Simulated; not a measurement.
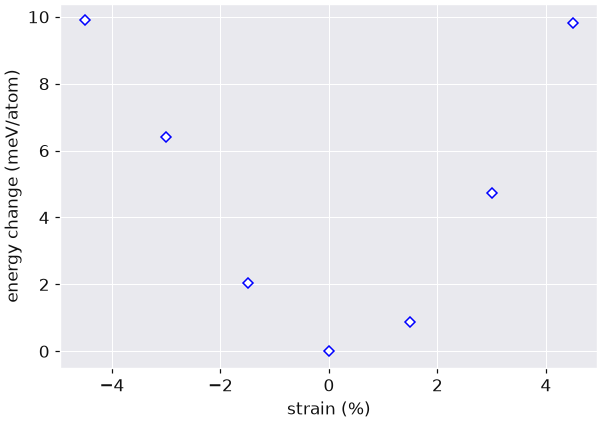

The plot gives the computed energy change against strain.

Calculation: energy, stress and cell of a relaxed crystal along a series of strains, atoms and what the cell freedom names relaxed within the symmetry; stress is positive in compression; plane waves with PAW datasets, Γ-centred k mesh; energies extrapolated to zero smearing. Level: r2SCAN, no spin polarisation.

For which of these solids was it computed?
A. Ti₂AlC, P6_3/mmc (No. 194), 13.9 Å³/atom, strain kind uniaxial a
B. Al, Fm-3m (No. 225), 15.9 Å³/atom, strain kind uniaxial c
C. Ge, P6_3/mmc (No. 194), 22.8 Å³/atom, strain kind clamped c

B, Al: energy change from 0.00 meV/atom to 9.89 meV/atom. The others give: Ti₂AlC, energy change from 0.00 meV/atom to 12.66 meV/atom; Ge, energy change from 0.00 meV/atom to 27.39 meV/atom.

For Al, limits of the calculation: given cell holds a small stress on this mesh.

For Ge, limits of the calculation: a crossing between the sampled k points may be missed; bands touch, and spin-orbit coupling could open a gap; narrow smearing for a metal.

Time and hardware: 19 timed runs behind this (inputs of 2 to 8 atoms) needed 17 s to 6.3 min of wall time each (median 69 s), on 1 to 2 threads of various Arm Neoverse and Intel Xeon processors. The hosts were shared with other jobs. The program was a development build.
